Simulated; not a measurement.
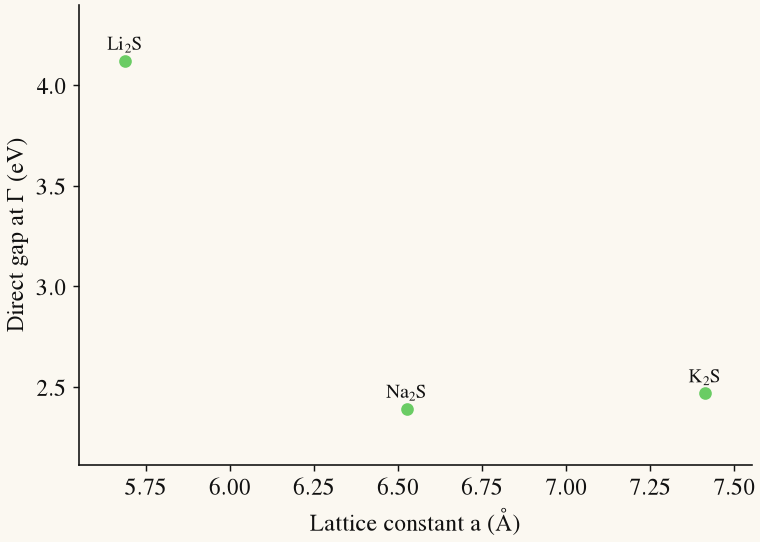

Direct gap at Γ, for three antifluorite-type crystals against the lattice constant, each in its database cell. All by the program with PBEsol, without spin-orbit coupling, no moments; potentials: built-in PAW (Li$_{2}$S and K$_{2}$S); built-in PAW set (Na$_{2}$S).

### How does the value at Γ change from Li to K?

Li$_{2}$S 4.12, Na$_{2}$S 2.39 and K$_{2}$S 2.47 eV: it falls by 1.65 eV overall, and Na$_{2}$S and K$_{2}$S lie too close to rank.

| compound | a (Å) | k mesh | Γ (eV) | smallest gap found (eV) |
| --- | --- | --- | --- | --- |
| Li$_{2}$S | 5.689 | 8×8×8 | 4.12 | 3.22 |
| Na$_{2}$S | 6.526 | 8×8×8 | 2.39 | 2.39 |
| K$_{2}$S | 7.414 | 6×6×6 | 2.47 | 2.27 |

The PAW data sets were made with another functional. LDA, GGA and most meta-GGA functionals understate gaps. K$_{2}$S: the cell is a database's computed one. The cells are as the databases list them, so they lie at different pressures for this functional. In Li$_{2}$S and K$_{2}$S the smallest gap is indirect or lies off these points.

Timing: 3 timed runs behind this (inputs of 3 atoms) took 0.51 to 3.7 s of wall time each, on 1 to 2 threads of various Arm Neoverse and Intel Xeon processors. The hosts were shared with other jobs. The program was a development build.
